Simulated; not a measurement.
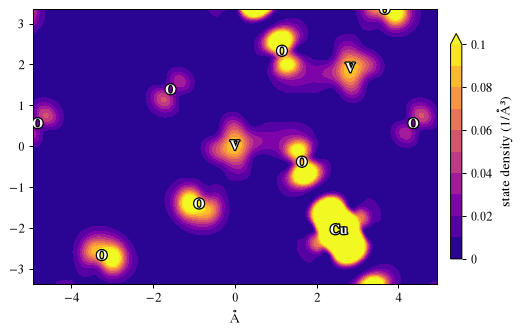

*V2CuO6. Density of the Kohn–Sham states from +0.2 to +0.8 eV about the valence-band maximum (the bottom of the conduction band), scaled to one electron a cell: a map on the (010) plane of the conventional cell.*

Space group C2/m; the calculation finds a residual pressure of about 4 GPa at this fixed cell; spin-polarised. Net moment 1.0 μB in the 9-atom cell of the calculation; other magnetic orders weren't tried. The cell comes from a database of computed structures, not from a measurement.

These are results of DFT PBE, scalar-relativistic, plane waves, PAW, not measurements.

In a PAW calculation such maps are meaningful between the atoms, not at the nuclei.

```yaml
crystal:
  lattice:
    - [9.18981, 0.00000, 0.00000]
    - [0.00000, 3.51759, 0.00000]
    - [-2.26751, 0.00000, 6.02201]
  atoms:
    - { symbol: V, position: [0.80740, 0.00000, 0.84224] }
    - { symbol: V, position: [0.30740, 0.50000, 0.84224] }
    - { symbol: V, position: [0.69260, 0.50000, 0.15776] }
    - { symbol: V, position: [0.19260, 0.00000, 0.15776] }
    - { symbol: Cu, position: [0.50000, 0.50000, 0.50000] }
    - { symbol: Cu, position: [0.00000, 0.00000, 0.50000] }
    - { symbol: O, position: [0.97095, 0.00000, 0.77461] }
    - { symbol: O, position: [0.47095, 0.50000, 0.77461] }
    - { symbol: O, position: [0.52905, 0.50000, 0.22539] }
    - { symbol: O, position: [0.02905, 0.00000, 0.22539] }
    - { symbol: O, position: [0.65544, 0.00000, 0.60480] }
    - { symbol: O, position: [0.15544, 0.50000, 0.60480] }
    - { symbol: O, position: [0.84456, 0.50000, 0.39520] }
    - { symbol: O, position: [0.34456, 0.00000, 0.39520] }
    - { symbol: O, position: [0.69387, 0.00000, 0.06890] }
    - { symbol: O, position: [0.19387, 0.50000, 0.06890] }
    - { symbol: O, position: [0.80613, 0.50000, 0.93110] }
    - { symbol: O, position: [0.30613, 0.00000, 0.93110] }
```

**Which atoms and orbitals make up these states?**

Löwdin projections on the PAW files' atomic orbitals give Cu 3d (50 %), O 2p (35 %) and V 3d (15 %). In space (atomic cells sized by Bader volumes) the density divides as Cu about 50 %, O about 35 % and V about 10 %. Its net spin polarisation is −100 % (up less down). Little of the density lies between the atoms' surroundings.

Run times: of two timed runs behind this (inputs of 9 atoms), the shorter needed 39 s of wall time and the longer 2.8 min, on 2 threads of Arm Neoverse N1. Launch command: `dft run input.yaml --threads 2 --pin off --max-ram 4096MiB --backend cpu --events-out ev --progress --plain --runs-dir out`. The hosts were shared, so the times are rough. The program was a development build.
